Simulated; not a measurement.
Cell and atoms:

```cif
data_structure
_symmetry_space_group_name_H-M 'P 1'
_symmetry_Int_Tables_number 1
_cell_length_a 4.4767
_cell_length_b 4.4767
_cell_length_c 4.4767
_cell_angle_alpha 90.000
_cell_angle_beta 90.000
_cell_angle_gamma 90.000
_cell_volume 89.71
loop_
_atom_site_label
_atom_site_type_symbol
_atom_site_fract_x
_atom_site_fract_y
_atom_site_fract_z
_atom_site_occupancy
B1 B 0.00000 0.00000 0.00000 1
P1 P 0.25000 0.25000 0.25000 1
B2 B 0.00000 0.50000 0.50000 1
P2 P 0.25000 0.75000 0.75000 1
B3 B 0.50000 0.00000 0.50000 1
P3 P 0.75000 0.25000 0.75000 1
B4 B 0.50000 0.50000 0.00000 1
P4 P 0.75000 0.75000 0.25000 1
```

> Interpret the file: composition, symmetry and coordination.

The solid is BP. The atoms follow space group F-43m (No. 216); the Bravais lattice is face-centred cubic. It belongs to the family called zinc blende (sphalerite type). In the cell are 4 B, 4 P, which makes 4 formula units. B is linked to four P in a tetrahedral arrangement at 1.94 Å. P sits among four B in a tetrahedral arrangement at 1.94 Å. The bonds build a three-dimensional framework.

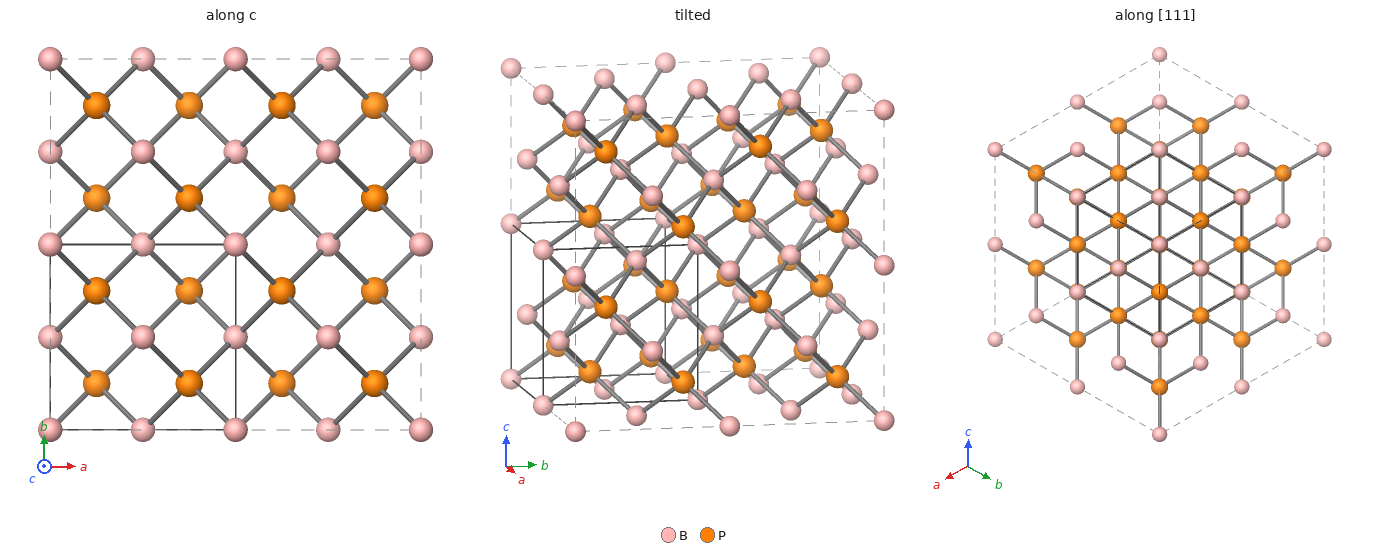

Ball-and-stick model, viewed along the c axis, slightly off an axis and along [111]. A 2×2×2 array of cells is drawn; the conventional unit cell has the solid edges. Colours: boron pink, phosphorus orange.

The structure comes from a structure as deposited in the Crystallography Open Database. The cell was then strained or its atoms displaced on purpose. A calculation with the program used it as input.

At this level of theory the run's own cell isn't at rest (compressed, at 7 GPa), so its distances can differ from those at equilibrium, the more so the softer the solid.

The run behind this (2 atoms in its input) took 6.2 s of wall time on one thread of Intel Xeon Platinum 8259CL (Skylake/Cascade Lake), with a peak memory of 0.45 GiB. Command: `dft run input.yaml --threads 1 --pin off --max-ram 2048MiB --backend cpu --events-out ev --progress --plain --runs-dir out`. The host was shared, so the time is rough. The program was a development build.
